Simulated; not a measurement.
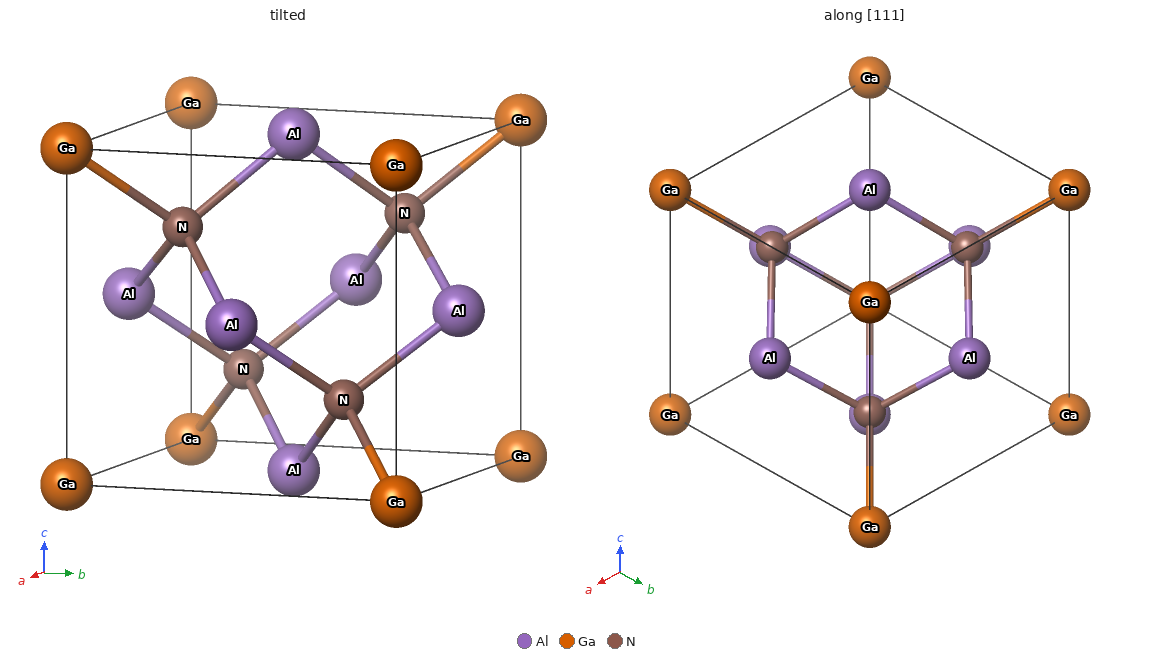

Ball-and-stick representation of a periodic structure, projected slightly off an axis and along [111]. The lines enclose the conventional unit cell; boundary atoms appear with their images. Cell: a = 4.753 Å, b = 4.753 Å, c = 4.577 Å, α = 90.00°, β = 90.00°, γ = 90.00°.

What is this?

Its composition is Al₃GaN₄. It is primitive tetragonal, space group P-42m (No. 111). Atoms per cell: 8 (3 Al, 1 Ga, 4 N). Each Al has four N in a tetrahedral arrangement at about 2.0 Å. Around each Ga lie four N in a tetrahedral arrangement at about 2.1 Å. The N atoms are each bonded to three Al and one Ga in a tetrahedral arrangement (about 2.0 Å to Al, 2.1 Å to Ga). The bonds build a three-dimensional framework.

The structure comes from a structure listed in the Materials Project. The cell was then strained or its atoms displaced on purpose. It went into a calculation with the program.

At this level of theory the run's own cell isn't at rest (stretched, at -27 GPa), so its distances can differ from those at equilibrium, the more so the softer the solid.

Cost: the r2SCAN single point behind this (8 atoms in its input) took 15 s of wall time on 2 threads of Arm Neoverse V1, with a peak memory of 0.55 GiB. The command was `dft run input.yaml --threads 2 --pin off --max-ram 5120MiB --backend cpu --events-out ev --progress --plain --runs-dir out`. The host was shared, so the time is rough. The program was a development build.
